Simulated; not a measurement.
Take the following structure.

```
Mn Au
1.0
     3.20776    0.00000    0.00000
     0.00000    3.20776    0.00000
     0.00000    0.00000    3.20776
Mn Au
1 1
Direct
  0.50000 0.50000 0.50000
  0.00000 0.00000 0.00000
```

Q: What crystal do these data define?

A: The stoichiometry is MnAu. The symmetry is that of Pm-3m (No. 221), on a primitive cubic lattice. Its structure type: caesium chloride (CsCl, B2) type. In the cell are 1 Mn, 1 Au, which makes 1 formula unit. Mn sits among eight Au in a cubic arrangement at 2.78 Å. About every Au there are eight Mn in a cubic arrangement at 2.78 Å. The bonds build a three-dimensional framework.

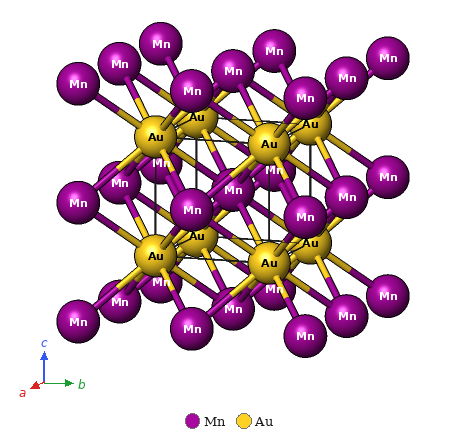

Structure drawing (ball-and-stick), viewed slightly off an axis. The frame is the conventional unit cell; atoms at its boundary are shown with their periodic copies. Bonded atoms from the next cells complete the picture.

Provenance: a structure listed in the Materials Project. Earlier steps of the study may have refined or changed the cell and positions. It went into a calculation with the program.

Time and hardware: the run behind this (2 atoms in its input) needed 3.6 s (wall time) on one thread of Intel Xeon Platinum 8375C (Ice Lake), with a peak memory of 0.39 GiB. The host was shared, so the time is rough. The program was a development build.
